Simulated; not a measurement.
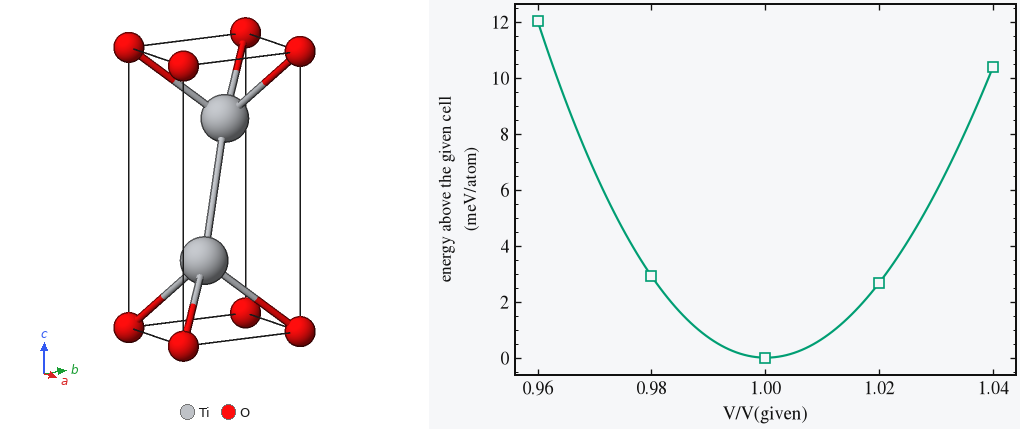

The figure shows the energy above the given cell against V/V(given) for Ti₂O, space group P-3m1 (No. 164). The conventional cell is drawn beside the plot.

The given structure:
```
Ti O
1.0
     2.97975    0.00000    0.00000
    -1.48988    2.58054    0.00000
     0.00000    0.00000    4.80261
Ti O
2 1
Direct
  0.66667 0.33333 0.26604
  0.33333 0.66667 0.73396
  0.00000 0.00000 0.00000
```

Calculation: plane-wave density functional theory, PAW datasets, Gaussian smearing 0.05 eV: equation of state, the given cell scaled in volume with shape and atoms relaxed at each volume (as far as symmetry leaves them free); third-order Birch-Murnaghan fit. Level: PBE, collinear spin. The state reached is without moments.

- PAW set: soft_2
- wave cutoff: 420 eV
- k mesh: 14×14×8

V(given) is 12.31 Å³/atom.

From this curve and the settings, what does the calculation give for the pressure at the same points?

The pressure falls from 8.1 GPa at V/V(given) 0.96 to −6.5 GPa at 1.04, and changes sign near 1.00.

```tsv
V/V(given)	pressure (GPa)
0.96	8.1
0.98	3.8
1.00	0.0
1.02	-3.4
1.04	-6.5
```

Keep in mind: not tested for a lower state; in some of the runs the starting moments died away.

Timing: 5 of the runs behind this (inputs of 3 atoms) needed 25 to 38 s of wall time each (median 27 s), on 2 threads of Arm Neoverse V2. Launch command: `dft run input.yaml --threads 2 --pin off --max-ram 2662MiB --backend cpu --events-out ev --progress --plain --runs-dir out`. The hosts were shared with other jobs. The program was a development build.
